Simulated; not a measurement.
System: Si27BC28 (cell with a defect).

Si27BC28 (cell with a defect), 56 atoms, a = 8.19 Å, b = 8.19 Å, c = 10.13 Å, α = 90.00°, β = 90.00°, γ = 120.00°.

The program warned that a starting moment wasn't kept; spin-polarised, but the moments vanished.

The calculation used an electronic-structure code, DFT PBE, scalar-relativistic, plane waves, PAW.

### What will maps of the valence pseudo-density and electron localisation function show?

B–C (1.77 Å): the density is about 0.93 e/Å³ at the midpoint; the ELF peaks at about 0.95 between the atoms.
Si–C (1.90 Å): the density is about 0.86 e/Å³ at the midpoint; the ELF peaks at about 0.95 between the atoms.

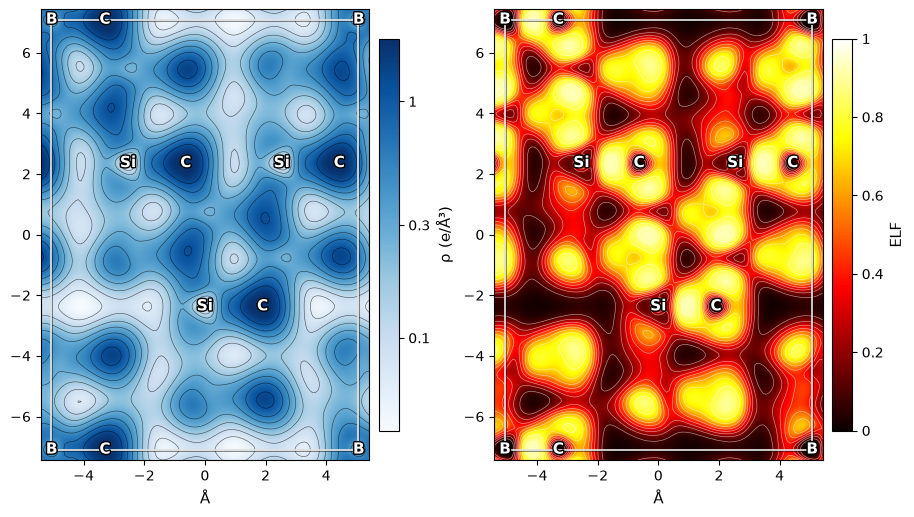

Computed valence pseudo-density and electron localisation function on the (110) plane of the calculation cell, in this order. Atoms just off the plane (Si, 0.6 Å away and C, 0.5 Å away) can leave unmarked features too.

Core electrons are frozen (PAW), and the valence fields are smoothed inside the atomic spheres.

The PBE relaxation behind this (56 atoms in its input) took 3.9 min of wall time on 4 threads of Intel Xeon Platinum 8375C (Ice Lake), with a peak memory of 3.2 GiB. The host was shared with other jobs. The program was a development build.
